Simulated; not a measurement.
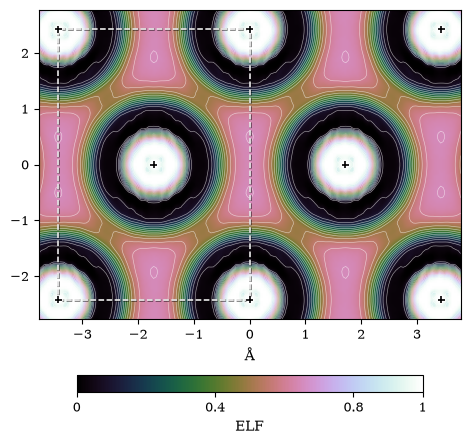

The electron localisation function on a plane through atoms (crosses mark nuclei in the plane).

All numbers below come from an electronic-structure code, DFT PBE, scalar-relativistic, plane waves, PAW.

Candidates:
A. Li, a = 3.43 Å, b = 3.43 Å, c = 3.43 Å, α = 90.00°, β = 90.00°, γ = 90.00°. Space group Im-3m; computed without spin polarisation.
B. CrSi₁₆Mo₆ (cell with a defect), a = 6.43 Å, b = 6.43 Å, c = 7.87 Å, α = 90.00°, β = 90.00°, γ = 90.00°. The program warned that a starting moment wasn't kept; spin-polarised, but the moments vanished.
C. Nb, a = 4.22 Å, b = 4.22 Å, c = 4.22 Å, α = 90.00°, β = 90.00°, γ = 90.00°. Space group Fm-3m; computed without spin polarisation.

Which system is this?

Candidate A: Li on the (101) plane of the conventional cell, which holds Li. Li–Li (2.97 Å): the ELF is about 0.50 at the midpoint.

Run times: 3 timed runs behind this needed 3.1 to 86 s of wall time each, on 2 to 4 threads of Arm Neoverse V1 or Intel Xeon Platinum 8375C (Ice Lake). The hosts were shared, so the times are rough. The program was a development build.
